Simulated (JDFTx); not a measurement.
# Re: 7 runs along one coordinate

System: Re (P6₃/mmc, 2 atoms in the cell).
Method: Kohn-Sham DFT of a periodic cell, PBE, PseudoDojo-SR-PBE-0.5-standard, no spin polarisation (JDFTx 1.7.0 (patched build)).

The 7 runs differ only in the geometry, by an even scaling of the cell at fixed fractional positions. The structure derives from an entry of the Crystallography Open Database.

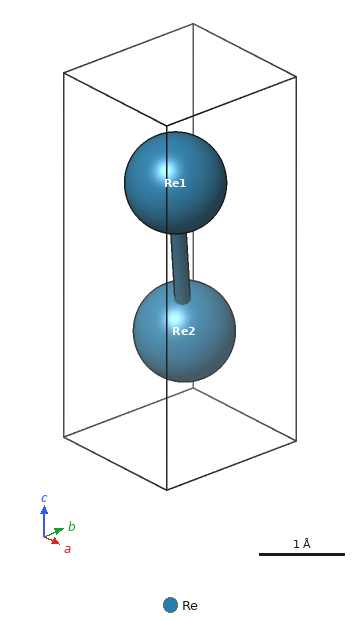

Figure 1. The structure of run 4 (ball-and-stick view of the cell of the calculation, seen slightly off an axis; atoms are numbered from 1 in the order of the input).

### Input of run 4
```
lattice \
    5.2171558849    -2.6085779424     0.0000000000 \
    0.0000000000     4.5181895319     0.0000000000 \
    0.0000000000     0.0000000000     8.4247770088
coords-type Lattice
ion Re     0.6666666667     0.3333333333     0.7500000000 1
ion Re     0.3333333333     0.6666666667     0.2500000000 1

ion-species pseudo/Re.upf
elec-cutoff 36 288
elec-ex-corr gga-PBE
kpoint-folding 11 11 6
elec-smearing Fermi 0.0018374661
elec-n-bands 22
electronic-SCF nIterations 100 energyDiffThreshold 1e-09
electronic-minimize nIterations 30 energyDiffThreshold 1e-7
forces-output-coords Cartesian

dump-name run.$VAR
dump End Ecomponents EigStats BandEigs Kpoints Forces Stress
```

Command:
```bash
jdftx -c 1 -i Re.in -o Re.out
```

Lattice vectors (Å) and fractional positions of run 4:
```
   2.760800    0.000000    0.000000
  -1.380400    2.390923    0.000000
   0.000000    0.000000    4.458200
Re  0.666667  0.333333  0.750000
Re  0.333333  0.666667  0.250000
```

Run 6 differs from it as follows:
```diff
-    5.2171558849    -2.6085779424     0.0000000000 \
-    0.0000000000     4.5181895319     0.0000000000 \
-    0.0000000000     0.0000000000     8.4247770088
+    5.2858105460    -2.6429052729     0.0000000000 \
+    0.0000000000     4.5776462124     0.0000000000 \
+    0.0000000000     0.0000000000     8.5356420515
```

### Results, with one run withheld

```tsv
run	volume per atom (Å³)	free energy per atom, from the lowest run given (meV)	pressure (GPa)
1	13.831	108.05	33.32
2	14.125	56.22	23.17
3	14.420	22.08	14.03
4	14.714	3.88	5.83
5	15.008	0.00	−1.57
6	15.303	?	?
7	15.597	29.53	−14.16
```

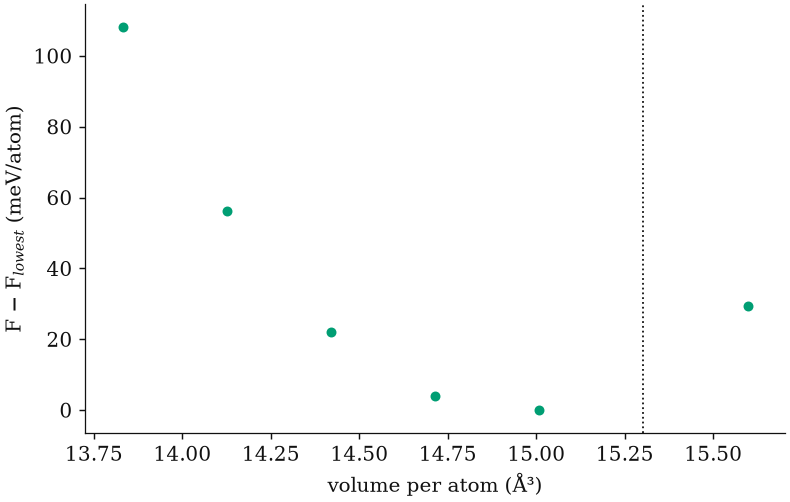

Figure 2. Free energy per atom of the runs given; the dotted line marks run 6.

Fit the runs given and predict run 6.

A cubic polynomial in V^(−2/3) (the Birch–Murnaghan form), fitted to the 6 runs given, misses them by at most 0.03 meV per atom. With x = V^(−2/3) − 0.16743 Å⁻², it reads F = 9.3469 + 7379.7 x + 1.4171e+06 x² + 1.7167e+06 x³ (meV per atom). At run 6 it gives 9.00 meV per atom, and the run itself gives 8.98. The slope of the fit gives a pressure −dF/dV of −8.15 GPa there, and the run prints −8.20 GPa. The fit has its minimum at 14.945 Å³ per atom, where V d²F/dV² gives 363 GPa. Cell shape and fractional positions are held, so this is the stiffness under even scaling; the relaxed bulk modulus wasn't computed.

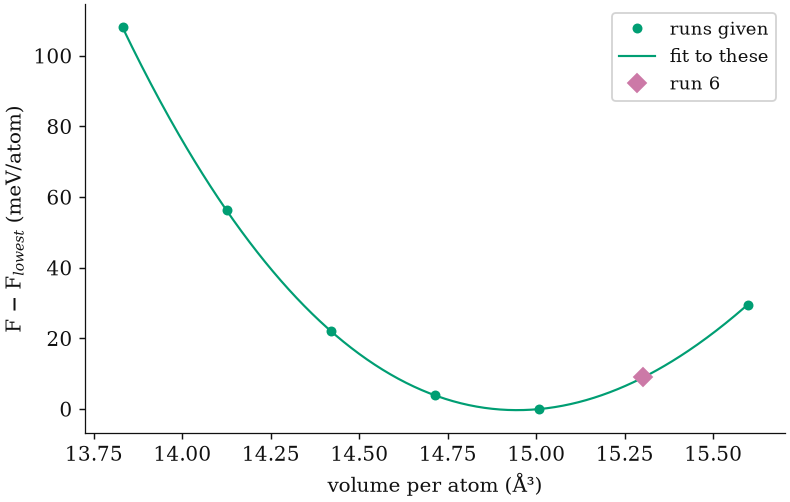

Figure 3. The fit and the withheld run.

### Some lines of the output (run 6)
```
[...]
unit cell volume = 206.533
     Etot =     -160.6757514387803099
        F =     -160.6763186047850809
	HOMO-LUMO gap: +0.001128
	Optical gap  : +0.005800 at state 4 ( [ +0.000000 +0.090909 +0.000000 ] spin 0 )
```

Notes: Spin–orbit coupling is left out, which matters for Re.

Cost: 7 timed runs behind this (PBE equation of state; inputs of 2 atoms) took 93 s to 1.8 min of wall time each (median 1.7 min), on one thread of Arm Neoverse V1. The hosts were shared, so the times are rough.
